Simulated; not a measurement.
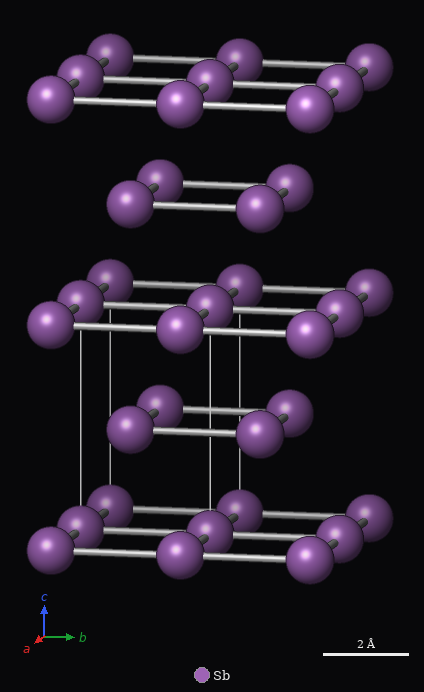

Reference structure: a symmetric starting cell of Sb. A ball-and-stick model of the conventional cell (2 times the calculation's cell), repeated 2 × 2 × 2 with one cell outlined, seen slightly off an axis. Lengths and directions refer to the drawn axes.

Computed with an electronic-structure code, DFT PBEsol, scalar-relativistic, plane waves, PAW. Set-up: plane-wave cutoff 420 eV; k-point mesh 18 × 18 × 18; occupations gaussian; smearing width 0.1 eV; no spin polarisation.

The variant: The cell is strained by −1.2 % along c and +1.8 % across it (volume +2.5 %), the atoms keeping their fractional coordinates. No relaxation follows. The starting cell wasn't computed here and needn't be at equilibrium, so the pressure needn't be due to the change alone.

Predict the response.

Answer. The pressure is −2.7 GPa (not all of it need come from the change, since the unchanged cell can be under pressure at this level too). The principal stresses (compression positive) are −1.9 GPa along c and −3.1 GPa across it. All forces vanish by symmetry. Among the bonded contacts that change: Sb–Sb 3.153 → 3.211 Å. The space group stays I4/mmm (No. 139).

The changed structure in the same view:

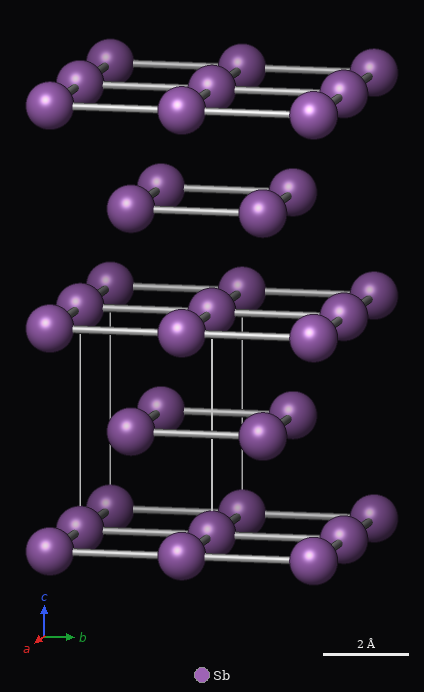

Timing: the PBEsol single point behind this took 9 s of wall time on one thread (processor not recorded). The program was a development build.
